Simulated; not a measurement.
## Run report: MoTe2, geometry relaxation (part 2 of 2)

The same run, continued: MoTe2 (12 atoms in the cell); DFT, PBE, plane waves, PAW; cutoff 699.3 eV, 18×18×1 k-mesh, Gaussian smearing of 0.02 eV. The structure derives from a Materials Project entry. The run did not end well.

Geometry of the input (Å; fractional positions):
```
3.5614  0.0000  0.0000
-1.7807  3.0842  0.0000
0.0000  0.0000  38.9903
Te 0.3333  0.6667  0.8599
Te 0.3333  0.6667  0.2364
Te 0.6667  0.3333  0.6718
Te 0.6667  0.3333  0.0482
Te 0.6667  0.3333  0.7636
Te 0.6667  0.3333  0.1401
Te 0.3333  0.6667  0.9518
Te 0.3333  0.6667  0.3282
Mo 0.3333  0.6667  0.7177
Mo 0.3333  0.6667  0.0941
Mo 0.6667  0.3333  0.9059
Mo 0.6667  0.3333  0.2823
```

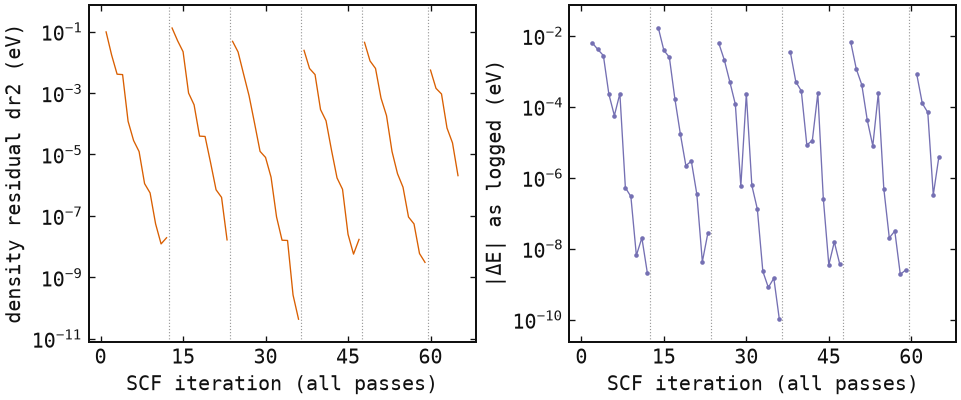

Figure 1. Convergence of the self-consistent field: density residual dr2 and size of the energy change against the SCF iteration. Dotted lines part the SCF passes that the log prints in full.

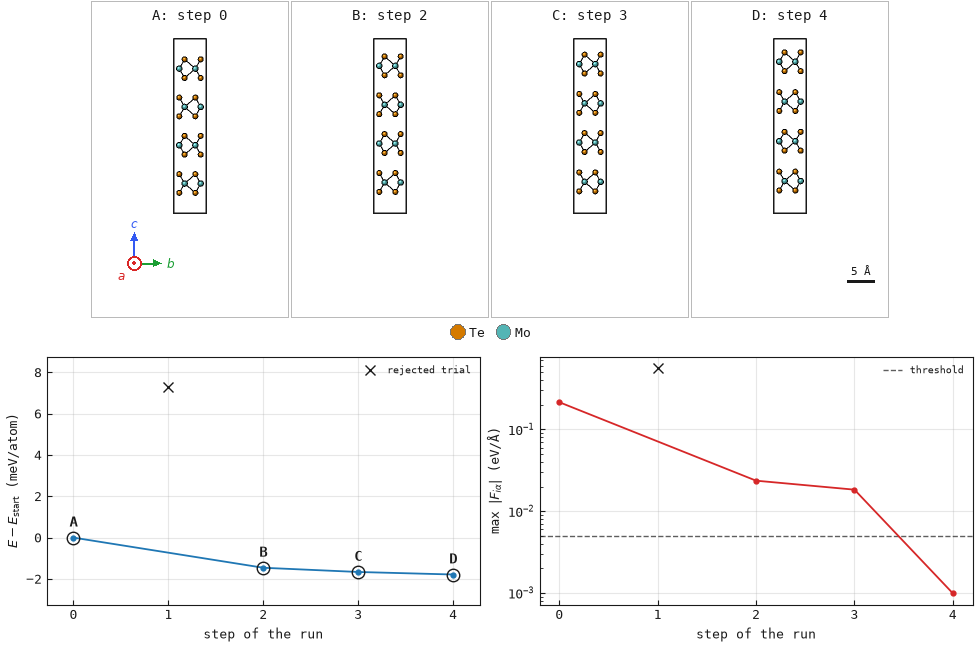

Figure 2. Frames of the relaxation (ball-and-stick view of the 1 × 2 repeat of the cell, with the vacuum cut short, along the a axis) above the curves, on which the letters mark them (the first geometry is step 0 here and step 1 in the log).

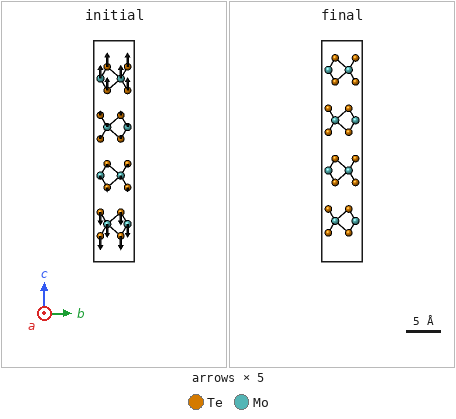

Figure 3. Before (left) and after (right) the relaxation, at one scale (ball-and-stick view of the 1 × 2 repeat of the cell, with the vacuum cut short, along the a axis). The black arrows give the displacements, magnified 5 times. The run was cut off at its time limit before the relaxation converged, so the last structure is only a point on the way. The largest moves relative to the cell, 0.44 Å, are those of Te3 and Te8. By element the largest moves are Te 0.44 Å, Mo 0.42 Å. In the plane the drawn cell goes a 3.561 → 3.557 Å (−0.1 %), b 7.123 → 7.113 Å (−0.1 %). Distances before and after: Te1–Mo11 2.727 → 2.736 Å. The space group stays P-3m1 (No. 164). The energy falls by 1.8 meV per atom in 4 geometry steps. Largest force component: 0.22 eV/Å at the start, 0.00099 eV/Å at the end. The line search rejected the trial step at point 1 (counted from 0) and went back. (Atoms are counted from 1 in the order of the input.)

```
Step cancelled. What follows is not a result of the run: it is the report of the last solve that finished, which converged after 12 SCF iterations.
Free energy (F): -75666.967124 eV
Harris-Foulkes:  -75666.967124 eV  (|F-HF|=2.01e-9)
Internal energy: -75666.967124 eV  (E = F + TS)
E sigma→0 (E₀):  -75666.967124 eV
Fermi energy:    7.455663 eV
--- Per-component energies (eV) ---
  E_band       = -3274.353757
  E_kinetic    = 3211.246911
  E_local      = -132251.992264  (includes V_loc(G=0)·N_el)
  E_nonlocal   = -1905.891711
  E_hartree    = 66521.086526
  E_xc         = -1728.085154
  E_vxc        = -1749.043135  (∫ρ·V_xc dr)
  E_paw        = -50107.660408  (= ΣΔE_a)
  E_vpaw       = -3620.836206  (= ΣTr[D̂ρ^β])
  E_aug_tail   = 0.000343  (compensation charges beyond the density's cutoff)
  E_ewald      = 40594.328633
  E_smearing   = -0.000000  (= −TS)
  E_closure    = 0.000000  (closes the sum)
  Σ components = -75666.967124   (vs F -75666.967124, Δ=0.00e0)
--- Forces (eV/Å), atoms counted from 1 ---
  atom   1  Te     0.00000000     0.00000000    -0.00000305
  atom   2  Te    -0.00000000     0.00000000     0.00019352
  atom   3  Te     0.00000000    -0.00000000    -0.00093488
  atom   4  Te    -0.00000000    -0.00000000     0.00098578
  atom   5  Te    -0.00000000    -0.00000000    -0.00019352
  atom   6  Te     0.00000000    -0.00000000     0.00000305
  atom   7  Te     0.00000000     0.00000000    -0.00098578
  atom   8  Te     0.00000000     0.00000000     0.00093488
  atom   9  Mo     0.00000000     0.00000000    -0.00043953
  atom  10  Mo    -0.00000000     0.00000000     0.00035450
  atom  11  Mo     0.00000000    -0.00000000    -0.00035450
  atom  12  Mo    -0.00000000    -0.00000000     0.00043953
  max |Σ_I F_I| component: 6.94e-18 eV/Å
--- Stress (GPa, compression-positive) ---
       -0.007314       0.000000      -0.000000
        0.000000      -0.007314       0.000000
       -0.000000       0.000000       0.016279
  P = ⅓ Tr σ = 0.0006 GPa (0.006 kbar)
--- Band table (eV; the first three rows and the last of 37) ---
  k-point 0: bands = ["-53.7816", "-53.7816", "-53.7802", "-53.7802", "-29.6045", "-29.6045", "-29.6045", "-29.6045", "-29.6009", "-29.6009", "-29.6009", "-29.6009", "-29.5943", "-29.5943", "-29.5943", "-29.5943", "-29.5902", "-29.5902", "-29.5902", "-29.5902", "-29.5374", "-29.5374", "-29.5373", "-29.5373", "-29.5331", "-29.5331", "-29.5331", "-29.5331", "-29.5270", "-29.5270", "-29.5269", "-29.5269", "-29.5214", "-29.5214", "-29.5214", "-29.5214", "-29.5141", "-29.5139", "-29.5096", "-29.5096", "-29.5054", "-29.5053", "-29.4990", "-29.4990", "-27.9220", "-27.9220", "-27.9206", "-27.9206", "-27.7978", "-27.7978", "-27.7978", "-27.7978", "-27.7964", "-27.7964", "-27.7964", "-27.7964", "-5.6640", "-5.6375", "-5.6070", "-5.5814", "-4.7600", "-4.7140", "-4.6649", "-4.6265", "1.7286", "1.8753", "2.0604", "2.2263", "4.6206", "4.9551", "5.2709", "5.2709", "5.2725", "5.2725", "5.2739", "5.2739", "5.2746", "5.2746", "5.3792", "5.8146", "6.0349", "6.0349", "6.0380", "6.0380", "6.0410", "6.0410", "6.0430", "6.0430", "6.2805", "6.5317", "6.7038", "6.8019", "9.9244", "9.9244", "9.9360", "9.9360", "9.9492", "9.9492", "9.9591", "9.9591", "10.1809", "10.1809", "10.2045", "10.2045", "10.2278", "10.2278", "10.2448", "10.2448", "11.1329", "11.3341", "12.2205"]
  k-point 1: bands = ["-53.7814", "-53.7814", "-53.7800", "-53.7800", "-29.6043", "-29.6042", "-29.6039", "-29.6039", "-29.6006", "-29.6006", "-29.6003", "-29.6003", "-29.5947", "-29.5947", "-29.5937", "-29.5937", "-29.5906", "-29.5906", "-29.5896", "-29.5896", "-29.5377", "-29.5376", "-29.5375", "-29.5374", "-29.5334", "-29.5334", "-29.5333", "-29.5333", "-29.5278", "-29.5277", "-29.5270", "-29.5270", "-29.5222", "-29.5222", "-29.5215", "-29.5215", "-29.5138", "-29.5136", "-29.5094", "-29.5094", "-29.5051", "-29.5050", "-29.4987", "-29.4987", "-27.9201", "-27.9201", "-27.9187", "-27.9187", "-27.8016", "-27.8016", "-27.8001", "-27.8001", "-27.7985", "-27.7985", "-27.7970", "-27.7970", "-5.6223", "-5.5959", "-5.5654", "-5.5399", "-4.7305", "-4.6848", "-4.6361", "-4.5981", "1.7752", "1.9214", "2.1062", "2.2720", "4.5830", "4.8976", "5.1746", "5.1758", "5.1784", "5.1791", "5.2765", "5.3049", "5.3067", "5.3084", "5.3093", "5.5867", "5.9771", "5.9805", "5.9838", "5.9860", "6.0435", "6.0501", "6.0756", "6.1896", "6.3013", "6.5619", "6.7029", "6.7835", "9.7399", "9.7484", "9.7590", "9.7682", "9.9443", "9.9527", "9.9560", "9.9630", "9.9688", "9.9689", "9.9855", "10.0011", "10.0866", "10.1135", "10.1382", "10.1558", "11.2056", "11.4151", "12.3923"]
  k-point 2: bands = ["-53.7807", "-53.7807", "-53.7793", "-53.7793", "-29.6034", "-29.6034", "-29.6020", "-29.6020", "-29.5999", "-29.5999", "-29.5984", "-29.5984", "-29.5960", "-29.5960", "-29.5921", "-29.5921", "-29.5918", "-29.5918", "-29.5880", "-29.5880", "-29.5384", "-29.5383", "-29.5378", "-29.5378", "-29.5340", "-29.5340", "-29.5337", "-29.5337", "-29.5300", "-29.5299", "-29.5272", "-29.5271", "-29.5243", "-29.5243", "-29.5217", "-29.5217", "-29.5131", "-29.5130", "-29.5086", "-29.5086", "-29.5042", "-29.5041", "-29.4979", "-29.4979", "-27.9147", "-27.9147", "-27.9133", "-27.9133", "-27.8125", "-27.8125", "-27.8110", "-27.8110", "-27.8005", "-27.8005", "-27.7990", "-27.7990", "-5.4989", "-5.4727", "-5.4425", "-5.4171", "-4.6429", "-4.5984", "-4.5510", "-4.5141", "1.9112", "2.0557", "2.2391", "2.4045", "4.4752", "4.7405", "4.8994", "4.9039", "4.9072", "4.9102", "5.0367", "5.2408", "5.4044", "5.4069", "5.4094", "5.4109", "5.8194", "5.8236", "5.8277", "5.8306", "6.0155", "6.0452", "6.1133", "6.2944", "6.3300", "6.6016", "6.6706", "6.7120", "9.3528", "9.3565", "9.3612", "9.3660", "9.3689", "9.4204", "9.4603", "9.4866", "9.8292", "9.8541", "9.8847", "9.9125", "10.0485", "10.0746", "10.0975", "10.1130", "11.3682", "11.5849", "12.6548"]
  k-point 36: bands = ["-53.7729", "-53.7729", "-53.7715", "-53.7715", "-29.6070", "-29.6070", "-29.6031", "-29.6031", "-29.5879", "-29.5879", "-29.5844", "-29.5844", "-29.5838", "-29.5838", "-29.5833", "-29.5833", "-29.5798", "-29.5798", "-29.5789", "-29.5789", "-29.5556", "-29.5555", "-29.5511", "-29.5511", "-29.5450", "-29.5450", "-29.5407", "-29.5407", "-29.5321", "-29.5321", "-29.5321", "-29.5320", "-29.5268", "-29.5268", "-29.5267", "-29.5267", "-29.5076", "-29.5076", "-29.5030", "-29.5030", "-29.4943", "-29.4943", "-29.4883", "-29.4883", "-27.9002", "-27.9002", "-27.8988", "-27.8988", "-27.8612", "-27.8612", "-27.8597", "-27.8597", "-27.8533", "-27.8533", "-27.8518", "-27.8518", "-3.4104", "-3.4104", "-3.4068", "-3.4068", "-3.1831", "-3.1831", "-3.1788", "-3.1788", "2.4401", "2.4615", "2.4864", "2.5073", "2.5959", "2.5959", "2.6038", "2.6038", "3.1192", "3.1516", "3.1862", "3.2129", "3.8538", "3.8538", "3.9410", "3.9410", "4.0434", "4.0434", "4.1309", "4.1309", "5.1784", "5.1784", "5.1949", "5.1949", "6.8678", "6.8928", "6.9223", "6.9466", "7.9856", "7.9856", "7.9873", "7.9873", "8.5781", "8.7020", "8.8500", "8.9749", "9.3683", "9.3683", "9.3910", "9.3910", "10.7732", "10.7732", "10.8585", "10.8585", "11.5727", "11.8162", "12.0925"]
End of that report.
Error: SIGTERM received: cancelled by the caller after 6 completed SCF iterations
```

### Trajectory as extended XYZ (Å, eV, eV/Å), 5 frames, from step=1 to step=5
```
12
Lattice="3.5614 0.0000 0.0000 -1.7807 3.0842 0.0000 0.0000 0.0000 38.9903" Properties=species:S:1:pos:R:3:forces:R:3 step=1 energy=-75666.94570 pressure_GPa=0.60
Te    0.0000    2.0562   33.5285    0.0000   0.0000  -0.1867
Te    0.0000    2.0562    9.2161    0.0000   0.0000  -0.1795
Te    1.7807    1.0281   26.1928    0.0000   0.0000  -0.2155
Te    1.7807    1.0281    1.8786    0.0000   0.0000  -0.1784
Te    1.7807    1.0281   29.7742    0.0000   0.0000   0.1795
Te    1.7807    1.0281    5.4618    0.0000   0.0000   0.1867
Te    0.0000    2.0562   37.1116    0.0000   0.0000   0.1784
Te    0.0000    2.0562   12.7975    0.0000   0.0000   0.2155
Mo    0.0000    2.0562   27.9818    0.0000   0.0000   0.0116
Mo    0.0000    2.0562    3.6706    0.0000   0.0000  -0.0080
Mo    1.7807    1.0281   35.3197    0.0000   0.0000   0.0080
Mo    1.7807    1.0281   11.0084    0.0000   0.0000  -0.0116
12
Lattice="3.5337 0.0000 0.0000 -1.7669 3.0603 0.0000 0.0000 0.0000 39.4090" Properties=species:S:1:pos:R:3:forces:R:3 step=2 energy=-75666.85795 pressure_GPa=-1.18 accepted=F
Te    0.0000    2.0402   33.8411    0.0000   0.0000   0.5219
Te    0.0000    2.0402    9.3483    0.0000   0.0000   0.5402
Te    1.7669    1.0201   26.3401    0.0000   0.0000   0.5692
Te    1.7669    1.0201    1.8540    0.0000   0.0000   0.5135
Te    1.7669    1.0201   30.0608    0.0000   0.0000  -0.5402
Te    1.7669    1.0201    5.5680    0.0000   0.0000  -0.5219
Te    0.0000    2.0402   37.5551    0.0000   0.0000  -0.5135
Te    0.0000    2.0402   13.0689    0.0000   0.0000  -0.5692
Mo    0.0000    2.0402   28.2017    0.0000   0.0000  -0.0469
Mo    0.0000    2.0402    3.7102    0.0000   0.0000   0.0188
Mo    1.7669    1.0201   35.6988    0.0000   0.0000  -0.0188
Mo    1.7669    1.0201   11.2074    0.0000   0.0000   0.0469
12
Lattice="3.5587 0.0000 0.0000 -1.7794 3.0819 0.0000 0.0000 0.0000 39.3618" Properties=species:S:1:pos:R:3:forces:R:3 step=3 energy=-75666.96320 pressure_GPa=-0.04
Te    0.0000    2.0546   33.8425    0.0000   0.0000   0.0133
Te    0.0000    2.0546    9.3681    0.0000   0.0000   0.0236
Te    1.7794    1.0273   26.3775    0.0000   0.0000   0.0161
Te    1.7794    1.0273    1.9039    0.0000   0.0000   0.0156
Te    1.7794    1.0273   29.9937    0.0000   0.0000  -0.0236
Te    1.7794    1.0273    5.5193    0.0000   0.0000  -0.0133
Te    0.0000    2.0546   37.4579    0.0000   0.0000  -0.0156
Te    0.0000    2.0546   12.9843    0.0000   0.0000  -0.0161
Mo    0.0000    2.0546   28.1849    0.0000   0.0000  -0.0052
Mo    0.0000    2.0546    3.7116    0.0000   0.0000   0.0024
Mo    1.7794    1.0273   35.6502    0.0000   0.0000  -0.0024
Mo    1.7794    1.0273   11.1769    0.0000   0.0000   0.0052
12
Lattice="3.5566 0.0000 0.0000 -1.7783 3.0801 0.0000 0.0000 0.0000 39.5883" Properties=species:S:1:pos:R:3:forces:R:3 step=4 energy=-75666.96565 pressure_GPa=-0.02
Te    0.0000    2.0534   34.0308    0.0000   0.0000   0.0124
Te    0.0000    2.0534    9.4765    0.0000   0.0000   0.0183
Te    1.7783    1.0267   26.4943    0.0000   0.0000   0.0144
Te    1.7783    1.0267    1.9401    0.0000   0.0000   0.0139
Te    1.7783    1.0267   30.1118    0.0000   0.0000  -0.0183
Te    1.7783    1.0267    5.5575    0.0000   0.0000  -0.0124
Te    0.0000    2.0534   37.6482    0.0000   0.0000  -0.0139
Te    0.0000    2.0534   13.0940    0.0000   0.0000  -0.0144
Mo    0.0000    2.0534   28.3024    0.0000   0.0000  -0.0031
Mo    0.0000    2.0534    3.7488    0.0000   0.0000   0.0019
Mo    1.7783    1.0267   35.8395    0.0000   0.0000  -0.0019
Mo    1.7783    1.0267   11.2859    0.0000   0.0000   0.0031
12
Lattice="3.5566 0.0000 0.0000 -1.7783 3.0801 0.0000 0.0000 0.0000 39.8887" Properties=species:S:1:pos:R:3:forces:R:3 step=5 energy=-75666.96712 pressure_GPa=0.00
Te    0.0000    2.0534   34.2779    0.0000   0.0000   0.0000
Te    0.0000    2.0534    9.6218    0.0000   0.0000   0.0002
Te    1.7783    1.0267   26.6517    0.0000   0.0000  -0.0009
Te    1.7783    1.0267    1.9948    0.0000   0.0000   0.0010
Te    1.7783    1.0267   30.2669    0.0000   0.0000  -0.0002
Te    1.7783    1.0267    5.6108    0.0000   0.0000   0.0000
Te    0.0000    2.0534   37.8939    0.0000   0.0000  -0.0010
Te    0.0000    2.0534   13.2369    0.0000   0.0000   0.0009
Mo    0.0000    2.0534   28.4587    0.0000   0.0000  -0.0004
Mo    0.0000    2.0534    3.8028    0.0000   0.0000   0.0004
Mo    1.7783    1.0267   36.0859    0.0000   0.0000  -0.0004
Mo    1.7783    1.0267   11.4300    0.0000   0.0000   0.0004
```

### What the run reported

| quantity | value |
| --- | --- |
| outcome | stopped at the time limit |
| space group (tolerance 0.01 Å) | P-3m1 (164) |
| final cell | a = 3.557 Å, b = 3.557 Å, c = 39.889 Å, α = 90.00°, β = 90.00°, γ = 120.00° |
| wall time | 6.7 min (CPU time 26 min) |
| peak memory | 4 GiB |

### Diagnosis

Settings noted for this run: basis.ecutwfc set to 51.4 Ry (from 420); kpoints.mp_grid.grid set to [18, 18, 1] (from [12, 12, 1]). The run was cut off by its time limit, so the output is incomplete.
